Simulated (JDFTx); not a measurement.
Be: geometry relaxation (part 2 of 2)

Be (2 atoms in the cell); Kohn-Sham DFT of a periodic cell, r2SCAN, SG15-PBE-1.2, no spin polarisation (JDFTx 1.7.0 (patched build)); cutoff 1088.45 eV, 6×6×4 k-mesh, fermi-dirac of 0.05 eV. The structure derives from an entry of the Crystallography Open Database.

Geometry of the input (Å; fractional positions):
```
2.2853  0.0000  0.0000
-1.1426  1.9791  0.0000
0.0000  0.0000  3.5842
Be 0.6667  0.3333  0.7500
Be 0.3333  0.6667  0.2500
```

## Log, continued
```
-------- Electronic minimization -----------
Will mix electronic and kinetic density at each iteration.
	FillingsUpdate:  mu: +0.308403347  nElectrons: 8.000000
	FillingsUpdate:  mu: +0.313840631  nElectrons: 8.000000
SCF: Cycle:  0   F: -26.630528964468485   dF: -6.437e-03   |Residual|: 6.792e-02   |deigs|: 7.544e-04
	FillingsUpdate:  mu: +0.313908127  nElectrons: 8.000000
SCF: Cycle:  1   F: -26.630560100094062   dF: -3.114e-05   |Residual|: 3.790e-02   |deigs|: 1.113e-03
	FillingsUpdate:  mu: +0.313990983  nElectrons: 8.000000
SCF: Cycle:  2   F: -26.630564662418433   dF: -4.562e-06   |Residual|: 3.559e-03   |deigs|: 1.352e-03
	FillingsUpdate:  mu: +0.313978435  nElectrons: 8.000000
SCF: Cycle:  3   F: -26.630565054110662   dF: -3.917e-07   |Residual|: 1.874e-03   |deigs|: 1.341e-04
	FillingsUpdate:  mu: +0.313981389  nElectrons: 8.000000
SCF: Cycle:  4   F: -26.630565143092003   dF: -8.898e-08   |Residual|: 3.737e-04   |deigs|: 3.317e-05
	FillingsUpdate:  mu: +0.313986740  nElectrons: 8.000000
SCF: Cycle:  5   F: -26.630565156203513   dF: -1.311e-08   |Residual|: 9.241e-05   |deigs|: 1.136e-05
	FillingsUpdate:  mu: +0.313988138  nElectrons: 8.000000
SCF: Cycle:  6   F: -26.630565158525531   dF: -2.322e-09   |Residual|: 2.974e-05   |deigs|: 5.538e-06
	FillingsUpdate:  mu: +0.313988272  nElectrons: 8.000000
SCF: Cycle:  7   F: -26.630565159044462   dF: -5.189e-10   |Residual|: 2.736e-05   |deigs|: 1.762e-06
	FillingsUpdate:  mu: +0.313988428  nElectrons: 8.000000
SCF: Cycle:  8   F: -26.630565159155296   dF: -1.108e-10   |Residual|: 1.133e-05   |deigs|: 1.576e-06
SCF: Converged (|Delta E|<1.000000e-09 for 2 iters).

Setting wave functions to eigenvectors of Hamiltonian
# Lattice vectors:
R =
[      4.33429     -2.16714            0  ]
[            0       3.7536            0  ]
[            0            0      6.61724  ]
unit cell volume = 107.657

# Strain tensor in Cartesian coordinates:
[   0.00363405            0            0  ]
[            0   0.00363405            0  ]
[            0            0     -0.02302  ]

# Stress tensor in Cartesian coordinates [Eh/a0^3]:
[ -4.57501e-06            0            0  ]
[            0 -4.57501e-06            0  ]
[            0            0  4.72432e-08  ]

# Ionic positions in lattice coordinates:
ion Be   0.666666666666667   0.333333333333333   0.750000000000000 1
ion Be   0.333333333333333   0.666666666666667   0.250000000000000 1

# Forces in Cartesian coordinates:
force Be   0.000000000000000  -0.000000000000000  -0.000000000000000 1
force Be   0.000000000000000  -0.000000000000000  -0.000000000000000 1

# Energy components:
   Eewald =      -12.2312468785721276
       EH =        2.7807297958886643
     Eloc =        0.9024569311105438
      Enl =      -25.9519260260417077
      Exc =       -4.2381585090295948
       KE =       12.1075803292086253
-------------------------------------
     Etot =      -26.6305643574356026
       TS =        0.0000008017196938
-------------------------------------
        F =      -26.6305651591552959

LatticeMinimize: Iter:   2  F: -26.630565159155296  |grad|_K:  1.456e-04  alpha:  1.000e+00  linmin: -2.246e-01

-------- Electronic minimization -----------
Will mix electronic and kinetic density at each iteration.
	FillingsUpdate:  mu: +0.313988428  nElectrons: 8.000000
	FillingsUpdate:  mu: +0.313756984  nElectrons: 8.000000
SCF: Cycle:  0   F: -26.630565215608783   dF: -2.851e-06   |Residual|: 2.611e-03   |deigs|: 1.466e-06
	FillingsUpdate:  mu: +0.313763776  nElectrons: 8.000000
SCF: Cycle:  1   F: -26.630565320168447   dF: -1.046e-07   |Residual|: 1.508e-03   |deigs|: 5.822e-05
	FillingsUpdate:  mu: +0.313772406  nElectrons: 8.000000
SCF: Cycle:  2   F: -26.630565338087141   dF: -1.792e-08   |Residual|: 1.645e-04   |deigs|: 7.680e-05
	FillingsUpdate:  mu: +0.313771935  nElectrons: 8.000000
SCF: Cycle:  3   F: -26.630565339966264   dF: -1.879e-09   |Residual|: 9.098e-05   |deigs|: 5.777e-06
	FillingsUpdate:  mu: +0.313772077  nElectrons: 8.000000
SCF: Cycle:  4   F: -26.630565340455405   dF: -4.891e-10   |Residual|: 2.123e-05   |deigs|: 2.394e-06
	FillingsUpdate:  mu: +0.313771860  nElectrons: 8.000000
SCF: Cycle:  5   F: -26.630565340528452   dF: -7.305e-11   |Residual|: 1.322e-05   |deigs|: 1.403e-06
SCF: Converged (|Delta E|<1.000000e-09 for 2 iters).

Setting wave functions to eigenvectors of Hamiltonian
# Lattice vectors:
R =
[      4.33569     -2.16785            0  ]
[            0      3.75482            0  ]
[            0            0      6.61726  ]
unit cell volume = 107.727

# Strain tensor in Cartesian coordinates:
[   0.00395988            0            0  ]
[            0   0.00395988            0  ]
[            0            0   -0.0230161  ]

# Stress tensor in Cartesian coordinates [Eh/a0^3]:
[ -5.83323e-07            0            0  ]
[            0 -5.83323e-07            0  ]
[            0            0  1.28364e-07  ]

# Ionic positions in lattice coordinates:
ion Be   0.666666666666667   0.333333333333333   0.750000000000000 1
ion Be   0.333333333333333   0.666666666666667   0.250000000000000 1

# Forces in Cartesian coordinates:
force Be  -0.000000000000000   0.000000000000000   0.000000000000000 1
force Be   0.000000000000000   0.000000000000000   0.000000000000000 1

# Energy components:
   Eewald =      -12.2285170839331414
       EH =        2.7814656635482180
     Eloc =        0.8992878493884907
      Enl =      -25.9516391572561638
      Exc =       -4.2378792789194044
       KE =       12.1067174409208338
-------------------------------------
     Etot =      -26.6305645662511665
       TS =        0.0000007742772850
-------------------------------------
        F =      -26.6305653405284524

LatticeMinimize: Iter:   3  F: -26.630565340528452  |grad|_K:  1.881e-05  alpha:  1.000e+00  linmin: -9.868e-01

-------- Electronic minimization -----------
Will mix electronic and kinetic density at each iteration.
	FillingsUpdate:  mu: +0.313771860  nElectrons: 8.000000
	FillingsUpdate:  mu: +0.313743201  nElectrons: 8.000000
SCF: Cycle:  0   F: -26.630565337273314   dF: -5.620e-08   |Residual|: 2.805e-04   |deigs|: 1.069e-06
	FillingsUpdate:  mu: +0.313743927  nElectrons: 8.000000
SCF: Cycle:  1   F: -26.630565343316920   dF: -6.044e-09   |Residual|: 2.026e-04   |deigs|: 6.252e-06
	FillingsUpdate:  mu: +0.313745458  nElectrons: 8.000000
SCF: Cycle:  2   F: -26.630565343931412   dF: -6.145e-10   |Residual|: 3.692e-05   |deigs|: 1.155e-05
	FillingsUpdate:  mu: +0.313745292  nElectrons: 8.000000
SCF: Cycle:  3   F: -26.630565344020425   dF: -8.901e-11   |Residual|: 1.143e-05   |deigs|: 1.812e-06
SCF: Converged (|Delta E|<1.000000e-09 for 2 iters).

Setting wave functions to eigenvectors of Hamiltonian
# Lattice vectors:
R =
[      4.33589     -2.16794            0  ]
[            0      3.75499            0  ]
[            0            0      6.61721  ]
unit cell volume = 107.736

# Strain tensor in Cartesian coordinates:
[   0.00400528            0            0  ]
[            0   0.00400528            0  ]
[            0            0   -0.0230244  ]

# Stress tensor in Cartesian coordinates [Eh/a0^3]:
[  2.45296e-08            0            0  ]
[            0  2.45296e-08            0  ]
[            0            0  -3.1095e-08  ]

# Ionic positions in lattice coordinates:
ion Be   0.666666666666667   0.333333333333333   0.750000000000000 1
ion Be   0.333333333333333   0.666666666666667   0.250000000000000 1

# Forces in Cartesian coordinates:
force Be  -0.000000000000000   0.000000000000000   0.000000000000000 1
force Be   0.000000000000000  -0.000000000000000  -0.000000000000000 1

# Energy components:
   Eewald =      -12.2281717123299991
       EH =        2.7815586753285242
     Eloc =        0.8988850530303720
      Enl =      -25.9516012756451140
      Exc =       -4.2378440167474274
       KE =       12.1066087021133626
-------------------------------------
     Etot =      -26.6305645742502861
       TS =        0.0000007697701381
-------------------------------------
        F =      -26.6305653440204253

LatticeMinimize: Iter:   4  F: -26.630565344020425  |grad|_K:  1.049e-06  alpha:  1.000e+00  linmin:  8.258e-01
LatticeMinimize: Converged (|Delta F|<1.000000e-06 for 2 iters).

Dumping 'run.eigStats' ...
	eMin: -3.405634 at state 0 ( [ +0.000000 +0.000000 +0.000000 ] spin 0 )
	HOMO: +0.297275 at state 15 ( [ +0.166667 +0.333333 +0.000000 ] spin 0 )
	mu  : +0.313745
	LUMO: +0.328909 at state 6 ( [ +0.000000 +0.333333 +0.000000 ] spin 0 )
	eMax: +1.079701 at state 3 ( [ +0.000000 +0.166667 +0.000000 ] spin 0 )
	HOMO-LUMO gap: +0.031635
	Optical gap  : +0.058756 at state 20 ( [ +0.333333 +0.333333 +0.500000 ] spin 0 )
Done!
```

## Trajectory as extended XYZ (Å, eV, eV/Å), 5 frames, from step=0 to step=4
```
2
Lattice="2.2853 0.0000 0.0000 -1.1427 1.9791 0.0000 0.0000 0.0000 3.5842" Properties=species:S:1:pos:R:3:forces:R:3 step=0 energy=-724.64286
Be    1.1426    0.6597    2.6882    0.0000   0.0000   0.0000
Be    0.0000    1.3194    0.8961    0.0000   0.0000   0.0000
2
Lattice="2.2869 0.0000 0.0000 -1.1435 1.9805 0.0000 0.0000 0.0000 3.5678" Properties=species:S:1:pos:R:3:forces:R:3 step=1 energy=-724.64698
Be    1.1435    0.6602    2.6759    0.0000   0.0000   0.0000
Be    0.0000    1.3204    0.8920    0.0000   0.0000   0.0000
2
Lattice="2.2936 0.0000 0.0000 -1.1468 1.9863 0.0000 0.0000 0.0000 3.5017" Properties=species:S:1:pos:R:3:forces:R:3 step=2 energy=-724.65459
Be    1.1468    0.6621    2.6263    0.0000   0.0000   0.0000
Be    0.0000    1.3242    0.8754    0.0000   0.0000   0.0000
2
Lattice="2.2943 0.0000 0.0000 -1.1472 1.9870 0.0000 0.0000 0.0000 3.5017" Properties=species:S:1:pos:R:3:forces:R:3 step=3 energy=-724.65460
Be    1.1472    0.6623    2.6263    0.0000   0.0000   0.0000
Be    0.0000    1.3246    0.8754    0.0000   0.0000   0.0000
2
Lattice="2.2945 0.0000 0.0000 -1.1472 1.9871 0.0000 0.0000 0.0000 3.5017" Properties=species:S:1:pos:R:3:forces:R:3 step=4 energy=-724.65460
Be    1.1472    0.6624    2.6263    0.0000   0.0000   0.0000
Be    0.0000    1.3247    0.8754    0.0000   0.0000   0.0000
```

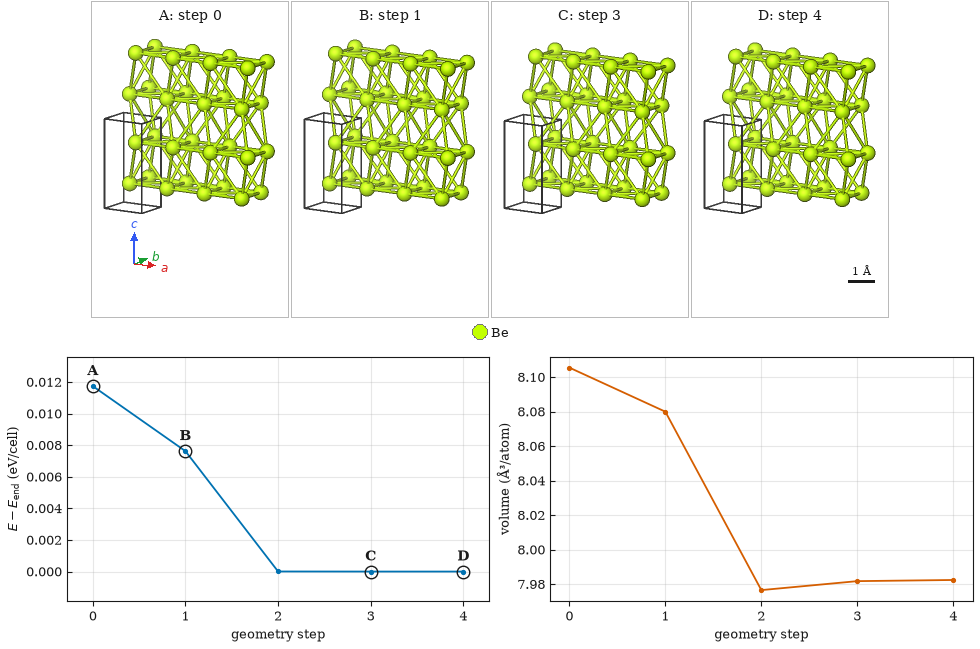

Frames of the relaxation (ball-and-stick view of the cell of the calculation, repeated 4 × 2 × 2, seen slightly off an axis) above the curves, on which the letters mark them (steps are counted from 0).

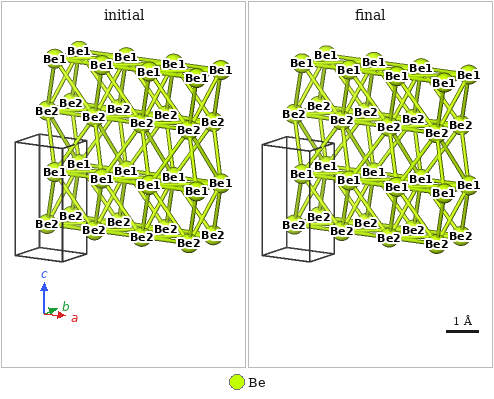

Before (left) and after (right) the relaxation, at one scale (ball-and-stick view of the cell of the calculation, repeated 4 × 2 × 2, seen slightly off an axis). The energy falls by 11.7 meV per cell of the calculation in 4 geometry steps. All forces vanish by symmetry, so only the cell relaxes. The atoms keep their places relative to the cell (all moves are under 0.005 Å). Cell: a = b 2.285 → 2.294 Å (+0.4 %), c 3.584 → 3.502 Å (−2.3 %). Volume −1.5 %. Among the contacts that change: Be1–Be2 2.225 → 2.196 Å, Be1–Be1 2.285 → 2.294 Å. The space group stays P6_3/mmc (No. 194). (Atoms are counted from 1 in the order of the input.)

## Key numbers

| quantity | value |
| --- | --- |
| outcome | converged |
| space group (tolerance 0.01 Å) | P6₃/mmc (194) |
| electrons treated | 8 |
| free energy | −724.6546 eV |
| Fermi energy | 8.537 eV |
| gap on the k-point mesh | none (metallic) |
| pressure | 0.00 GPa |
| final volume | 15.96 Å³ |
| largest force (length of the vector) at the end | under 0.001 eV/Å |
| final cell | a = 2.294 Å, b = 2.294 Å, c = 3.502 Å, α = 90.00°, β = 90.00°, γ = 120.00° |

Points of doubt noted for this run: coarse mesh; metagga forces on grid. The k-point mesh may be coarse for a cell of this size, so the results may not be converged.

Hardware used: one thread of Intel Xeon Platinum 8259CL (Skylake/Cascade Lake). The host was shared with other jobs.
